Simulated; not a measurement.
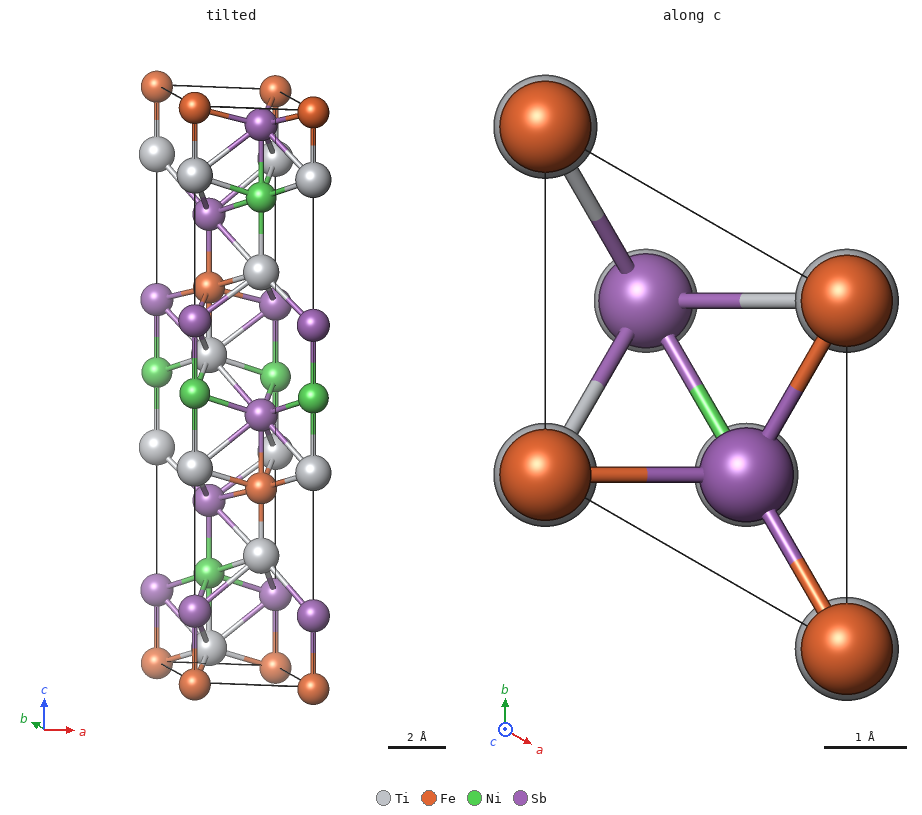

A ball-and-stick picture of a crystal structure, seen slightly off an axis and along the c axis. Thin lines show the conventional unit cell, with boundary atoms drawn in all their periodic places.

Ti2FeNiSb2, space group R3m (No. 160), a = 4.249 Å, b = 4.249 Å, c = 20.582 Å, α = 90.00°, β = 90.00°, γ = 120.00°. The structure was taken from a structure listed in the Materials Project. The cell was then strained or its atoms displaced on purpose. It was run through an electronic-structure code as a DFT input.

This one geometry was computed with an electronic-structure code (DFT, plane waves, PAW) at three levels of theory: r2SCAN, PBE and HSE06. It was relaxed with r2SCAN and then strained.

> Which level gives the highest pressure at this volume, and what does that say about its equilibrium volume?

Highest: PBE (-3.9 GPa), which points to the largest equilibrium volume. Lowest, with the smallest volume: HSE06 (-9.3 GPa). Levels within 0.5 GPa of each other can't be told apart.

> How does the band gap change with the level of theory?

PBE: a gap of 0.92 eV, indirect; r2SCAN: a gap of 1.05 eV, indirect; HSE06: a gap of 1.41 eV, indirect.

> Collect the results in a table.

| level | cutoff (eV) | k-mesh of the run's cell | gap (eV) | pressure (GPa) |
| --- | --- | --- | --- | --- |
| r2SCAN | 500 | 8×8×8 | 1.05 | -6.8 |
| PBE | 420 | 8×8×8 | 0.92 | -3.9 |
| HSE06 | 420 | 4×4×4 | 1.41 | -9.3 |

Gaps are taken on the k-mesh, the band path or extra points of each run.

Wall-clock times with 6 atoms in the input: PBE single point, 17 s; r2SCAN single point, 40 s; HSE06 single point, 3.2 min. They ran on 4 threads of Arm Neoverse V1. Launch command: `dft run input.yaml --threads 4 --pin off --max-ram 4608MiB --backend cpu --events-out ev --progress --plain --runs-dir out`. The times give a sense of scale, and aren't a controlled comparison. The hosts were shared, and the program was a development build.
